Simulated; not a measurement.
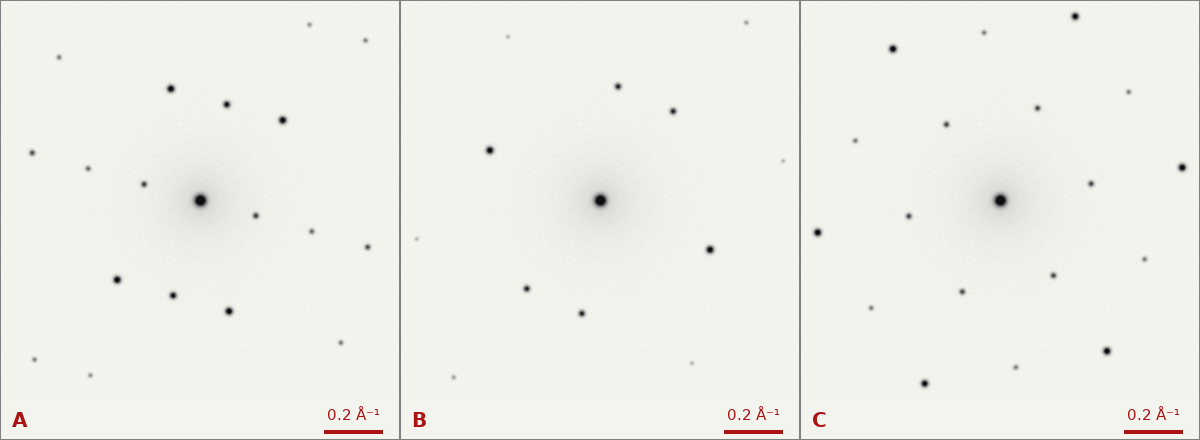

The patterns are kinematic simulations for 200 kV electrons (no multiple scattering; isotropic B = 0.5 Å²).

All three come from Mn₃O₄, space group I4_1/amd (No. 141), a = 5.760 Å, c = 9.460 Å. Structure: the input geometry of an electronic-structure calculation (not necessarily at equilibrium).

```cif
data_structure
_symmetry_space_group_name_H-M 'I4_1/amd:1'
_symmetry_Int_Tables_number 141
_cell_length_a 5.7600
_cell_length_b 5.7600
_cell_length_c 9.4600
_cell_angle_alpha 90.000
_cell_angle_beta 90.000
_cell_angle_gamma 90.000
_cell_volume 313.86
loop_
_atom_site_label
_atom_site_type_symbol
_atom_site_symmetry_multiplicity
_atom_site_Wyckoff_symbol
_atom_site_fract_x
_atom_site_fract_y
_atom_site_fract_z
_atom_site_occupancy
Mn1 Mn 4 a 0.00000 0.00000 0.00000 1
Mn2 Mn 8 d 0.50000 0.75000 0.12500 1
O1 O 16 h 0.00000 0.21400 0.38400 1
```

Assign the zone axes [101], [201], [210] to A, B and C.

Answer. A is [101]: rectangular net of 1 0 -1 at d = 4.92 Å and 0 2 0 at d = 2.88 Å, at 90.0°. B is [210]: centred rectangular net of 0 0 2 (itself extinct) at d = 4.73 Å and 1 -2 1 at d = 2.49 Å, at 74.8°. C is [201]: centred rectangular net of -1 1 2 at d = 3.09 Å and -1 -1 2 at d = 3.09 Å, at 64.8°.

Run time: the run behind this (14 atoms in its input) took 60 s (wall time) on 2 threads of Arm Neoverse V2, with a peak memory of 1.3 GiB. Launch command: `dft run input.yaml --threads 2 --pin off --max-ram 5120MiB --backend cpu --events-out ev --progress --plain --runs-dir out`. The host was shared, and the program was a development build.
